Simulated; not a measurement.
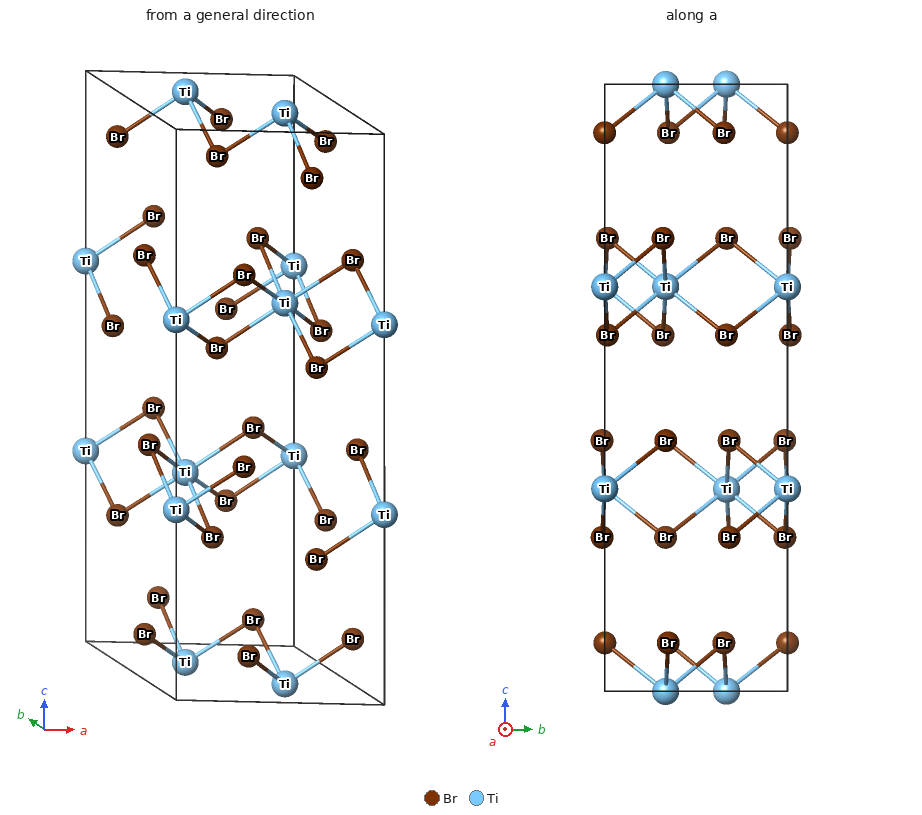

The image is a ball-and-stick drawing of a crystal, viewed from a general direction and along the a axis. The edges of the conventional unit cell are marked.

Which compound is drawn?

Answer. TiBr$_{3}$. The cell holds 6 Ti, 18 Br, counting shared atoms by their share.

What is Br bonded to?

Answer. Each Br has two Ti in a bent arrangement.

What is the topology of the bonding, in broad terms?

Answer. The bonds build TiBr3 layers parallel to (001).

Provenance: a structure as deposited in the Crystallography Open Database. The program was used for an electronic-structure calculation on it.

The run behind this (8 atoms in its input) took 10 s of wall time on 2 threads (processor not recorded). The program was a development build.
